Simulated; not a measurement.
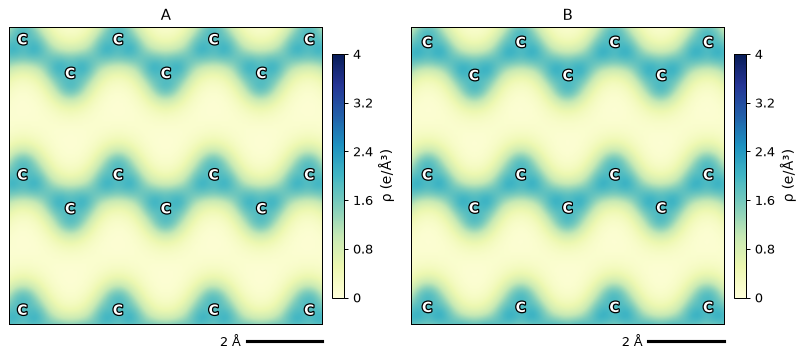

C. The valence electron density of two cells that differ in size, on the (101̄) plane of each (indices in the axes of the calculation cell), at one length scale and on one colour scale: A has 5.7 Å³ an atom and B 5.3.

Theory: Kohn-Sham DFT of a periodic cell, BLYP with D3(BJ), built-in PAW.

Core electrons are frozen (PAW), and the valence fields are smoothed inside the atomic spheres.

**What changes from the larger cell to the smaller?**

From the larger cell to the smaller, C–C goes from 1.54 to 1.51 Å, and the density at its midpoint from 1.7 to 1.8 e/Å³; the pressure goes from 0.7 to 30 GPa; the Kohn–Sham gap goes from 4.5 eV to 4.6 eV.

Timing: of two timed runs behind this (BLYP+D3(BJ) single point), the shorter took 0.5 s of wall time and the longer 0.51 s, on 2 threads of Intel Xeon at 2.6 GHz (Ice Lake). Shared hosts; development build.
